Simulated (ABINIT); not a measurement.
**Positron calculation of Na (part 1 of 2)**

Na (P6₃/mmc, 2 atoms in the cell), computed with Kohn-Sham DFT of a periodic cell, LDA, JTH PAW LDA v2.0, no spin polarisation (ABINIT 10.8.3).

The structure derives from an entry of the Crystallography Open Database.

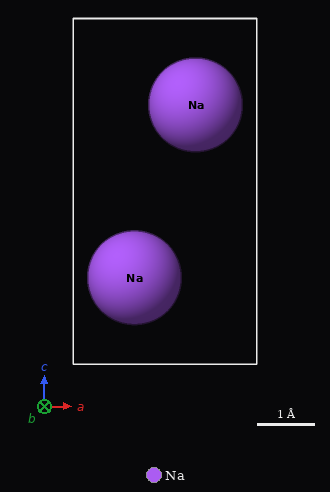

The structure (spheres-only view of the cell of the calculation, along the b axis). An atom can appear more than once, as a periodic image.

**The input**
```
# Datasets
ndtset 2

# Pseudopotentials
pp_dirpath "./"
pseudos "Na.LDA_PW-JTH.xml"

# Structure
acell 3*1.0 Angstrom
rprim
     3.7670000000     0.0000000000     0.0000000000
    -1.8835000000     3.2623176961     0.0000000000
     0.0000000000     0.0000000000     6.1540000000
ntypat 1
znucl 11
natom 2
typat 1 1
xred
            2/3            1/3            3/4
            1/3            2/3            1/4

# Plane-wave basis
ecut 30.0
pawecutdg 52.0

# Exchange and correlation
ixc 7

# SCF cycle
nstep 80

# Output
iomode 3
prteig 0
prtebands 0
prtwf 0

# Dataset 1: electrons
kptopt1 1
ngkpt1 6 6 4
nshiftk1 1
shiftk1 0.0 0.0 0.0
nband1 13
occopt1 7
tsmear1 0.1 eV
tolvrs1 1.0e-10
prtden1 1

# Dataset 2: positron in the electrons' density
positron2 1
ixcpositron2 31
getden2 1
kptopt2 0
nkpt2 1
kpt2 0.0 0.0 0.0
nband2 1
occopt2 2
occ2 1.0
posocc2 1.0
toldfe2 1.0e-7
nline2 10
nnsclo2 2
optforces2 0
optstress2 0
prtden2 0
```

Machine: 1 thread of Arm Neoverse V1, 112 GiB of memory available, shared host.

Run as:
```bash
abinit run.abi > log 2>&1
```

**The program's output**
```
.Version 10.8.3 of ABINIT
 DATASET    1 : space group P6_3/m m c (#194); Bravais hP (primitive hexag.)
================================================================================
 Values of the parameters that define the memory need for DATASET  1.
     intxc =       0    ionmov =       0      iscf =      17    lmnmax =       8
     lnmax =       4     mgfft =      60  mpssoang =       2    mqgrid =    3776
     natom =       2  nloc_mem =       2    nspden =       1   nspinor =       1
    nsppol =       1      nsym =      24    n1xccc =       1    ntypat =       1
    occopt =       7   xclevel =       1
       mpw =        4013          nfft =       77760          nkpt =          21
 PAW method is used; the additional fine FFT grid is defined by:
   mgfftf=        80    nfftf =    184320
================================================================================
================================================================================

 DATASET    2 : space group P6_3/m m c (#194); Bravais hP (primitive hexag.)
================================================================================
 Values of the parameters that define the memory need for DATASET  2.
     intxc =       0    ionmov =       0      iscf =      17    lmnmax =       8
     lnmax =       4     mgfft =      60  mpssoang =       2    mqgrid =    3776
     natom =       2  nloc_mem =       2    nspden =       1   nspinor =       1
    nsppol =       1      nsym =      24    n1xccc =       1    ntypat =       1
    occopt =       2   xclevel =       1
       mpw =        1998          nfft =       77760          nkpt =           1
 PAW method is used; the additional fine FFT grid is defined by:
   mgfftf=        80    nfftf =    184320
================================================================================
================================================================================

--------------------------------------------------------------------------------
------------- Echo of variables that govern the present computation ------------
--------------------------------------------------------------------------------
 -outvars: echo values of preprocessed input variables --------
            acell      1.8897261259E+00  1.8897261259E+00  1.8897261259E+00 Bohr
              amu      2.29897680E+01
             ecut      3.00000000E+01 Hartree
           getden1          0
           getden2          1
              ixc           7
      ixcpositron1          1
      ixcpositron2         31
           jdtset        1    2
           kptopt1          1
           kptopt2          0
         kptrlatt        6    0    0      0    6    0      0    0    4
          kptrlen1     4.27115899E+01
          kptrlen2     3.00000000E+01
            natom           2
            nband1         13
            nband2          1
           ndtset           2
            ngfft          36      36      60
          ngfftdg          48      48      80
             nkpt1         21
             nkpt2          1
            nline1          4
            nline2         10
           nnsclo1          0
           nnsclo2          2
            nstep          80
             nsym          24
           ntypat           1
           occopt1          7
           occopt2          2
        optforces1          2
        optforces2          0
        optstress1          1
        optstress2          0
        pawecutdg      5.20000000E+01 Hartree
         positron1          0
         positron2          1
           prtden1          1
           prtden2          0
        prtebands           0
           prteig           0
            prtwf           0
            rprim      3.7670000000E+00  0.0000000000E+00  0.0000000000E+00
                      -1.8835000000E+00  3.2623176961E+00  0.0000000000E+00
                       0.0000000000E+00  0.0000000000E+00  6.1540000000E+00
           shiftk1     0.00000000E+00  0.00000000E+00  0.00000000E+00
           shiftk2     5.00000000E-01  5.00000000E-01  5.00000000E-01
          spgroup         194
           toldfe1     0.00000000E+00 Hartree
           toldfe2     1.00000000E-07 Hartree
           tolvrs1     1.00000000E-10
           tolvrs2     0.00000000E+00
           tsmear1     3.67493222E-03 Hartree
           tsmear2     1.00000000E-02 Hartree
            typat      1  1
           useylm           1
           xangst      1.8835000000E+00  1.0874392320E+00  4.6155000000E+00
                       8.6964423971E-17  2.1748784641E+00  1.5385000000E+00
            xcart      3.5592991581E+00  2.0549623271E+00  8.7220309341E+00
                       1.6433894400E-16  4.1099246542E+00  2.9073436447E+00
             xred      6.6666666667E-01  3.3333333333E-01  7.5000000000E-01
                       3.3333333333E-01  6.6666666667E-01  2.5000000000E-01
            znucl       11.00000

================================================================================

 chkinp: Checking input parameters for consistency, jdtset=   1.

 chkinp: Checking input parameters for consistency, jdtset=   2.

================================================================================
== DATASET  1 ==================================================================

--- !DatasetInfo
iteration_state: {dtset: 1, }
dimensions: {natom: 2, nkpt: 21, mband: 13, nsppol: 1, nspinor: 1, nspden: 1, mpw: 4013, }
cutoff_energies: {ecut:  30.0, pawecutdg:  52.0, }
electrons: {nelect:   1.80000000E+01, charge:   0.00000000E+00, occopt:   7.00000000E+00, tsmear:   3.67493222E-03, }
meta: {optdriver: 0, ionmov: 0, optcell: 0, iscf: 17, paral_kgb: 0, }
...

 Exchange-correlation functional for the present dataset will be:
  LDA: Perdew-Wang 92 LSD fit to Ceperley-Alder data - ixc=7
  J.P.Perdew and Y.Wang, PRB 45, 13244 (1992)

 Real(R)+Recip(G) space primitive vectors, cartesian coordinates (Bohr,Bohr^-1):
 R(1)=  7.1185983  0.0000000  0.0000000  G(1)=  0.1404771  0.0811045  0.0000000
 R(2)= -3.5592992  6.1648870  0.0000000  G(2)=  0.0000000  0.1622090  0.0000000
 R(3)=  0.0000000  0.0000000 11.6293746  G(3)=  0.0000000  0.0000000  0.0859891
 Unit cell volume ucvol=  5.1035922E+02 bohr^3
 Angles (23,13,12)=  9.00000000E+01  9.00000000E+01  1.20000000E+02 degrees

 Coarse grid specifications (used for wave-functions):

 getcut: wavevector=  0.0000  0.0000  0.0000  ngfft=  36  36  60
         ecut(hartree)=     30.000   => boxcut(ratio)=   2.05108

 Fine grid specifications (used for densities):

 getcut: wavevector=  0.0000  0.0000  0.0000  ngfft=  48  48  80
         ecut(hartree)=     52.000   => boxcut(ratio)=   2.07721

--- Pseudopotential description ------------------------------------------------
- pspini: atom type   1  psp file is ./Na.LDA_PW-JTH.xml
 Pseudopotential format is: paw10
 basis_size (lnmax)=  4 (lmn_size=  8), orbitals=   0   0   1   1
 Spheres core radius: rc_sph= 1.60198715
 Shapefunction is SIN type: shapef(r)=[sin(pi*r/rshp)/(pi*r/rshp)]**2
 Radius for shape functions =  1.40530451
 Compensation charge density is not taken into account in XC energy/potential

   6.28114743E+02                                ecore*ucvol(ha*bohr**3)
--------------------------------------------------------------------------------

================================================================================

--- !BeginCycle
iteration_state: {dtset: 1, }
solver: {iscf: 17, nstep: 80, nline: 4, wfoptalg: 10, }
tolerances: {tolvrs: 1.00E-10, }
...

     iter   Etot(hartree)      deltaE(h)  residm     nres2
 ETOT  1  -95.816088660404    -9.582E+01 4.616E+00 1.442E+00
 ETOT  2  -96.084188291658    -2.681E-01 1.124E-01 1.413E+00
 ETOT  3  -96.082372655858     1.816E-03 5.446E-02 3.223E-01
 ETOT  4  -96.082000374897     3.723E-04 9.496E-03 1.694E-02
 ETOT  5  -96.081995594389     4.781E-06 1.464E-02 1.280E-03
 ETOT  6  -96.081994006463     1.588E-06 1.740E-04 3.144E-05
 ETOT  7  -96.081993995355     1.111E-08 1.850E-04 1.021E-05
 ETOT  8  -96.081993978489     1.687E-08 2.527E-04 3.418E-07
 ETOT  9  -96.081993978847    -3.575E-10 4.145E-05 4.268E-09
 ETOT 10  -96.081993978854    -7.859E-12 6.515E-05 5.012E-10
 ETOT 11  -96.081993978855    -7.532E-13 1.287E-05 2.617E-12

 At SCF step   11       nres2   =  2.62E-12 < tolvrs=  1.00E-10 =>converged.

 Cartesian components of stress tensor (hartree/bohr^3)
  sigma(1 1)=  3.58172241E-05  sigma(3 2)=  0.00000000E+00
  sigma(2 2)=  3.58172240E-05  sigma(3 1)=  0.00000000E+00
  sigma(3 3)=  6.15597317E-05  sigma(2 1)=  0.00000000E+00

--- !ResultsGS
iteration_state: {dtset: 1, }
comment   : Summary of ground state results
lattice_vectors:
- [  7.1185983,   0.0000000,   0.0000000, ]
- [ -3.5592992,   6.1648870,   0.0000000, ]
- [  0.0000000,   0.0000000,  11.6293746, ]
lattice_lengths: [   7.11860,    7.11860,   11.62937, ]
lattice_angles: [ 90.000,  90.000, 120.000, ] # degrees, (23, 13, 12)
lattice_volume:   5.1035922E+02
convergence: {deltae: -7.532E-13, res2:  2.617E-12, residm:  1.287E-05, diffor: null, }
etotal    :  -9.60819940E+01
entropy   :   0.00000000E+00
fermie    :  -1.68112077E-02
cartesian_stress_tensor: # hartree/bohr^3
- [  3.58172241E-05,   0.00000000E+00,   0.00000000E+00, ]
- [  0.00000000E+00,   3.58172240E-05,   0.00000000E+00, ]
- [  0.00000000E+00,   0.00000000E+00,   6.15597317E-05, ]
pressure_GPa:  -1.3062E+00
xred      :
- [  6.6667E-01,   3.3333E-01,   7.5000E-01, Na]
- [  3.3333E-01,   6.6667E-01,   2.5000E-01, Na]
cartesian_forces: # hartree/bohr
- [  0.00000000E+00,   0.00000000E+00,  -0.00000000E+00, ]
- [  0.00000000E+00,   0.00000000E+00,  -0.00000000E+00, ]
force_length_stats: {min:   0.00000000E+00, max:   0.00000000E+00, mean:   0.00000000E+00, }
...

 Integrated electronic density in atomic spheres:
 ------------------------------------------------
 Atom  Sphere_radius  Integrated_density
    1        1.60199          7.61474018
    2        1.60199          7.61474018

================================================================================

 ----iterations are completed or convergence reached----

 Mean square residual over all n,k,spin=   12.808E-08; max=  12.868E-06
 reduced coordinates (array xred) for    2 atoms
       0.666666666667      0.333333333333      0.750000000000
       0.333333333333      0.666666666667      0.250000000000
 rms dE/dt=  4.3452E-29; max dE/dt=  6.7316E-29; dE/dt below (all hartree)
    1      -0.000000000000      0.000000000000      0.000000000000
    2      -0.000000000000      0.000000000000      0.000000000000
```

Run time: the ABINIT run behind this (2 atoms in its input) needed 29 s of wall time on one thread of Arm Neoverse V1. The machine was shared, so the time is rough.
